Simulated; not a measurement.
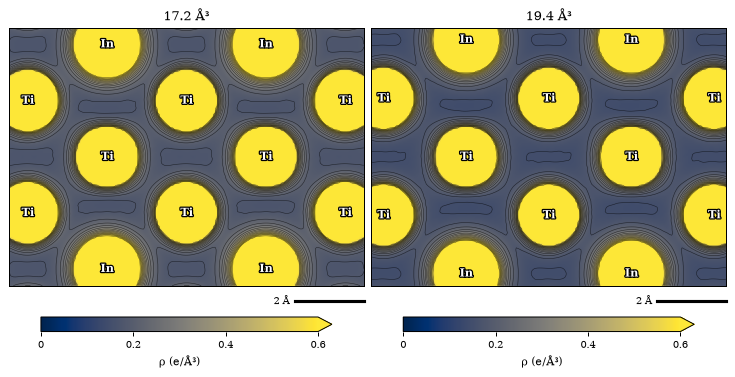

Ti$_{3}$In. The valence pseudo-density of cells scaled evenly to different volumes (given per atom above each panel), on the (101̄) plane of each (indices in the axes of the cell below), at one length scale and on one colour scale.

A structure from a database of computed crystals, not necessarily the ambient phase.

Level of theory: Kohn-Sham DFT of a periodic cell, PBEsol, built-in PAW.

Core electrons are frozen (PAW), and the valence fields are smoothed inside the atomic spheres.

The largest cell:

```yaml
crystal:
  lattice:
    - [0.00000, 3.38619, 3.38619]
    - [3.38619, 0.00000, 3.38619]
    - [3.38619, 3.38619, 0.00000]
  atoms:
    - { symbol: In, position: [0.50000, 0.50000, 0.50000] }
    - { symbol: Ti, position: [0.25000, 0.25000, 0.25000] }
    - { symbol: Ti, position: [0.00000, 0.00000, 0.00000] }
    - { symbol: Ti, position: [0.75000, 0.75000, 0.75000] }
```

| volume (Å³/atom) | Ti–In contact in the plane (Å) | ρ at its midpoint (e/Å³) | pressure (GPa) | 
| --- | --- | --- | --- |
| 17.22 | 2.817 | 0.232 | 1.3 | 
| 19.05 | 2.914 | ? | ? | 
| 19.41 | 2.933 | 0.197 | −10.2 | 

Question: What values belong in the row with question marks?

Answer: Over the known rows ln ρ falls by 1.41 per Å of Ti–In distance (the line through the two), which gives 0.202 e/Å³ at 2.914 Å; the calculation gives 0.202 e/Å³. For the pressure, a straight line in volume between the neighbouring rows gives −8.3 GPa; the calculation gives −8.7, lower because pressure rises ever faster on compression.

Timing: 3 timed runs behind this (PBEsol single point; inputs of 4 atoms) took 5 to 5.2 s of wall time each, on one thread of Intel Xeon at 2.3 GHz. Launch command: `dft run input.yaml --threads 1 --pin off --max-ram 3584MiB --backend cpu --events-out ev --progress --plain --runs-dir out`. The hosts were shared, so the times are rough. The program was a development build.
